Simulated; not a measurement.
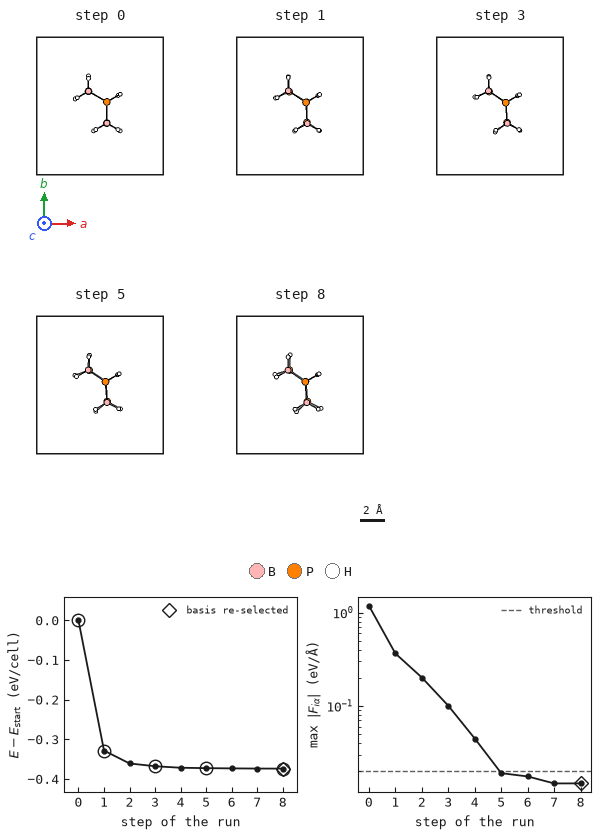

Frames of a relaxation of a wire of composition B3P3H10, marked on the history of the run. Style: ball-and-stick. Shown: the cell of the calculation, with the vacuum cut short, along the c axis.

Theory: DFT PBE, scalar-relativistic, plane waves, PAW; settings changed.

Input file:
```yaml
crystal:
  lattice:
    - [12.9, 0.0, 0.0]
    - [0.0, 14.1, 0.0]
    - [0.0, 0.0, 5.3056159552]
  atoms:
    - { symbol: B, position: [0.5620105334, 0.5090747076, 0.5003791147] }
    - { symbol: B, position: [0.5620105334, 0.3780553612, 0.0003791147] }
    - { symbol: B, position: [0.4379894666, 0.5745843807, 0.0003791147] }
    - { symbol: P, position: [0.5620105334, 0.5090747076, 0.8746208853] }
    - { symbol: P, position: [0.5620105334, 0.3780553612, 0.3746208853] }
    - { symbol: P, position: [0.4379894666, 0.5745843807, 0.3746208853] }
    - { symbol: H, position: [0.6371490655, 0.5487639379, 0.4241881174] }
    - { symbol: H, position: [0.4868720012, 0.3383661309, 0.9241881174] }
    - { symbol: H, position: [0.6371490655, 0.3383661309, 0.9241881174] }
    - { symbol: H, position: [0.3628509345, 0.5348951504, 0.9241881174] }
    - { symbol: H, position: [0.4379894666, 0.6539628414, 0.9241881174] }
    - { symbol: H, position: [0.6516716389, 0.5564349656, 0.9655378737] }
    - { symbol: H, position: [0.4723494278, 0.3306951032, 0.4655378737] }
    - { symbol: H, position: [0.6516716389, 0.3306951032, 0.4655378737] }
    - { symbol: H, position: [0.3483283611, 0.5272241227, 0.4655378737] }
    - { symbol: H, position: [0.4379894666, 0.6693048968, 0.4655378737] }
basis:
  ecutwfc: "51.4 Ry"
kpoints:
  mp_grid: { grid: [1, 1, 6] }
hamiltonian:
  xc: pbe
scf:
  occupations: { method: tetrahedron_uncorrected }
output:
  forces: true
  eigenvalues: true
  stress: true
relax:
  adjacent_minimum: "off"
  f_tol: 0.02
  max_steps: 45
  cell: { fix: [a, b, alpha, beta, gamma], stress_tol: 0.03 }
```

Run as
```bash
dft run input.yaml --threads 4 --pin off --max-ram 11264MiB --backend cpu --events-out ev --progress --plain --runs-dir out
```

Q: What happens along the run?

A: Over 7 accepted moves (8 points after the start) the energy falls by 0.374 eV per cell of the calculation. Largest force component: 1.2 eV/Å at the start, 0.015 eV/Å at the end. At 1 point the geometry stayed and the basis and grid were re-selected for the new cell (energy shift of 0.2 meV per cell of the calculation at most each time). The atom that moves furthest relative to the structure's centre is H15 (0.31 Å). Largest moves by element: H 0.31 Å, P 0.16 Å, B 0.12 Å. Along the periodic axis the drawn cell goes c 5.306 → 5.496 Å (+3.6 %). Among the contacts that change: B2–P5 1.986 → 1.957 Å, B1–H7 1.190 → 1.213 Å, B1–P5 1.964 → 1.946 Å, B1–P4 1.986 → 1.970 Å. Bond angles that change, for instance: H13–P5–H14 109.1° → 99.0°, B1–P5–B2 109.9° → 118.1°, B1–P4–H12 109.9° → 102.8°. Cost: 97 s on 4 threads of Arm Neoverse V1, on a shared host, peak memory 2 GiB. Energy changes below include the shifts from bases selected anew. From step 0 to 1: P atoms move most (0.11 Å), energy −0.328 eV per cell of the calculation. From step 1 to 3: H atoms move most (0.10 Å), energy −39.5 meV per cell of the calculation. From step 3 to 5: H atoms move most (0.07 Å), energy −4.8 meV per cell of the calculation. From step 5 to 8: H15 moves most (0.08 Å), energy −1.2 meV per cell of the calculation.

```csv
step,"E − E(0), meV/atom","largest force component, eV/Å",note
0,0.00,1.1846,
1,-20.51,0.3648,
2,-22.53,0.2016,
3,-22.97,0.1005,
4,-23.21,0.0448,
5,-23.28,0.0191,
6,-23.31,0.0176,
7,-23.34,0.0148,
8,-23.35,0.0148,"same geometry, new basis"
```
